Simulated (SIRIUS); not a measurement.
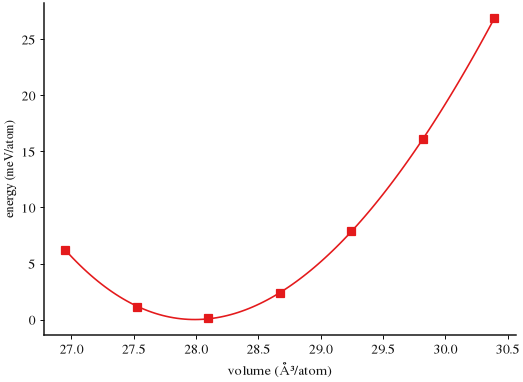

The plot gives the computed energy against volume for Sn, space group Immm (No. 71).

Cell as given: a = 3.406 Å, b = 3.406 Å, c = 3.406 Å, α = 119.08°, β = 117.16°, γ = 93.29°; 1 atom.

Method: all-electron LAPW DFT, no spin polarisation; energies at scaled volumes of the given cell, shape and fractions fixed, counted from the fit's minimum, third-order Birch-Murnaghan fit (SIRIUS 7.12.0). Level: PBE.

- k mesh: 11×11×11
- occupations: Fermi–Dirac
- smearing width: 0.05 eV
- potentials: all electron FP LAPW
- program settings: basis apw+lo standard, gk cutoff 3.31 1/bohr, pw cutoff 20 1/bohr

**What equilibrium volume and bulk modulus follow from the curve?**

A third-order Birch–Murnaghan fit gives V0 = 27.99 Å³/atom, B0 = 48.2 GPa and B′ = 4.2.

Keep in mind: the atomic fractions, and in a volume scan the shape, are frozen while scaling, which makes layered, chain and framework solids too stiff.

Cost: the PBE equation of state behind this took 5.6 min of wall time on one thread of Arm Neoverse V1. The host was shared with other jobs.
